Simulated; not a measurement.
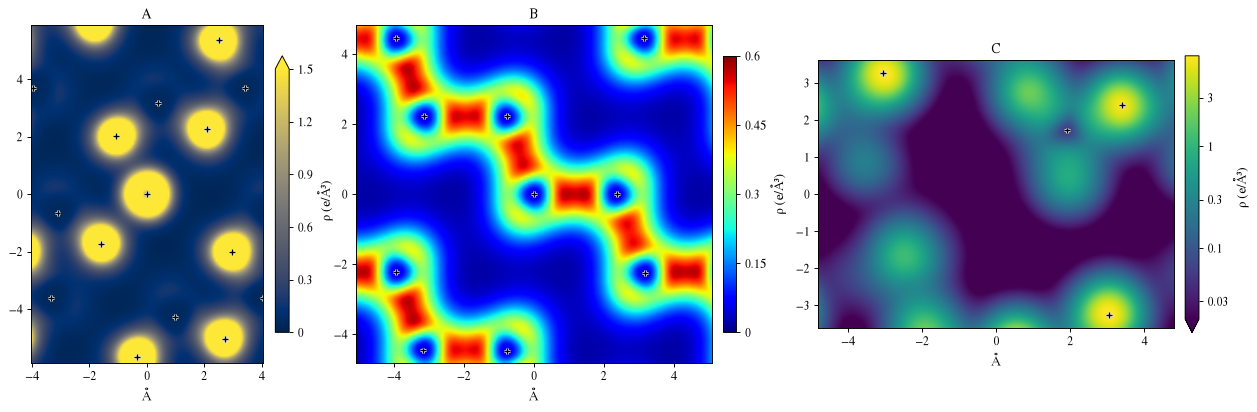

The valence charge density (pseudo) of 3 systems, each on a plane through atoms (crosses mark nuclei in the plane).

The calculation used DFT PBE, scalar-relativistic, plane waves, PAW.

System 1: SrAl$_{17}$N$_{18}$ (cell with a defect), the (011̄) plane of the calculation cell. Spin-polarised.

```xyz
36
Lattice="4.6953 -2.7108 -5.0180 -4.6953 -2.7108 -5.0180 0.0000 5.4217 -5.0180" Properties=species:S:1:pos:R:3 pbc="T T T"
Sr    0.0000    3.6144   -7.5141
Al    3.0934   -1.7832   -7.5264
Al   -1.5258    0.9234  -12.5444
Al    1.5675    0.8597   -7.5264
Al   -3.0934   -1.7832   -7.5264
Al    1.5258    0.9234  -12.5444
Al    0.0000   -1.8073  -12.6351
Al    0.0000   -1.8073   -7.5392
Al   -1.5675    0.8597   -7.5264
Al    3.1007    1.8243   -9.9452
Al    1.6123   -0.8764   -5.0867
Al   -3.1007    1.8243   -9.9452
Al    0.0000    1.7732   -4.9271
Al    0.0000   -3.6122  -10.0626
Al    0.0000    1.7528  -10.1048
Al   -1.5632   -0.9047  -10.0626
Al   -1.6123   -0.8764   -5.0867
Al    1.5632   -0.9047  -10.0626
N     0.0000    3.6145   -5.1652
N     3.1452   -1.8375   -5.6403
N    -1.5988    0.9059  -10.6583
N     1.5463    0.9317   -5.6403
N    -3.1452   -1.8375   -5.6403
N     1.5988    0.9059  -10.6583
N     0.0000   -1.8073  -10.6665
N     0.0000   -1.8072   -5.5789
N    -1.5463    0.9317   -5.6403
N    -1.8654   -0.7303   -3.2588
N     1.5602   -0.9064   -8.1360
N     1.8654   -0.7303   -3.2588
N     0.0000    1.4605   -8.2768
N     0.0000    1.7469   -3.0396
N     0.0000   -3.6089   -8.1360
N     3.0780    1.8374   -8.0576
N    -1.5602   -0.9064   -8.1360
N    -3.0780    1.8374   -8.0576
```

System 2: Si (cell with a defect), the (100) plane of the calculation cell. The program warned that a starting moment wasn't kept; spin-polarised.

```yaml
crystal:
  lattice:
    - [5.47009, -5.47009, 5.47009]
    - [-5.47009, 5.47009, 5.47009]
    - [-5.47009, -5.47009, -5.47009]
  atoms:
    - { symbol: Si, position: [0.49809, 0.99837, 0.25022] }
    - { symbol: Si, position: [0.74993, 0.99993, 0.00045] }
    - { symbol: Si, position: [0.00147, 0.24982, 0.50192] }
    - { symbol: Si, position: [0.25004, 0.24573, 0.25547] }
    - { symbol: Si, position: [0.00108, 0.00143, 0.74994] }
    - { symbol: Si, position: [0.75010, 0.50001, 0.50053] }
    - { symbol: Si, position: [0.49907, 0.25040, 0.99893] }
    - { symbol: Si, position: [0.74032, 0.24468, 0.74517] }
    - { symbol: Si, position: [0.00185, 0.50153, 0.25065] }
    - { symbol: Si, position: [0.49829, 0.74980, 0.49886] }
    - { symbol: Si, position: [0.25004, 0.49989, 0.00053] }
    - { symbol: Si, position: [0.75971, 0.75429, 0.25481] }
    - { symbol: Si, position: [0.49869, 0.49851, 0.75053] }
    - { symbol: Si, position: [0.00203, 0.75030, 0.00214] }
    - { symbol: Si, position: [0.25003, 0.75463, 0.74600] }
    - { symbol: Si, position: [0.25008, 0.75068, 0.99738] }
    - { symbol: Si, position: [0.49918, 0.74973, 0.74885] }
    - { symbol: Si, position: [0.75118, 0.75131, 0.50079] }
    - { symbol: Si, position: [0.00105, 0.99945, 0.00136] }
    - { symbol: Si, position: [0.25012, 0.00583, 0.74378] }
    - { symbol: Si, position: [0.01460, 0.75807, 0.25885] }
    - { symbol: Si, position: [0.74892, 0.25016, 0.99968] }
    - { symbol: Si, position: [0.48522, 0.99337, 0.49415] }
    - { symbol: Si, position: [0.75150, 0.00049, 0.25215] }
    - { symbol: Si, position: [0.99605, 0.24915, 0.74943] }
    - { symbol: Si, position: [0.50403, 0.50309, 0.00336] }
    - { symbol: Si, position: [0.25022, 0.24238, 0.50666] }
    - { symbol: Si, position: [0.74860, 0.49910, 0.75071] }
    - { symbol: Si, position: [0.49901, 0.24843, 0.25030] }
    - { symbol: Si, position: [0.00086, 0.50056, 0.49975] }
    - { symbol: Si, position: [0.25010, 0.49696, 0.25142] }
```

System 3: SiO$_{2}$, the (111) plane of the conventional cell. Space group I-42d; a cell that goes back to a database of computed crystals (as listed there, or changed since), not necessarily the ambient phase.

```
CELL_PARAMETERS angstrom
5.02630 0.00000 0.00000
0.00000 5.02630 0.00000
0.00000 0.00000 7.37174
ATOMIC_POSITIONS crystal
Si 0.00000 0.00000 0.00000
Si 0.50000 0.50000 0.50000
Si 0.00000 0.50000 0.25000
Si 0.50000 0.00000 0.75000
O 0.09248 0.25000 0.12500
O 0.59248 0.75000 0.62500
O 0.25000 0.59248 0.37500
O 0.75000 0.09248 0.87500
O 0.75000 0.40752 0.37500
O 0.25000 0.90752 0.87500
O 0.40752 0.25000 0.62500
O 0.90752 0.75000 0.12500
```

**Match each panel to its system.**

Panel A is system 1, SrAl$_{17}$N$_{18}$: the plane holds Sr, Al and N. Al–N (1.86 Å): ρ at the midpoint is about 0.72 e/Å³. Panel B is system 2, Si: the plane holds Si. Si–Si (2.36 Å): ρ at the midpoint is about 0.56 e/Å³. Panel C is system 3, SiO$_{2}$: the plane holds Si and O. Si–O (1.63 Å): ρ at the midpoint is about 1.2 e/Å³.

Wall times: PBE cell relaxation (6 atoms), 8.2 s; PBE relaxation (2 runs, 31 to 36 atoms), 54 s to 3.1 min each. They ran on 8 threads of Arm Neoverse V1. Launch command: `dft run input.yaml --threads 8 --pin off --max-ram 16384MiB --backend cpu --events-out ev --progress --plain --runs-dir out`. The times give a sense of scale, and aren't a controlled comparison. The hosts were shared, and the program was a development build.
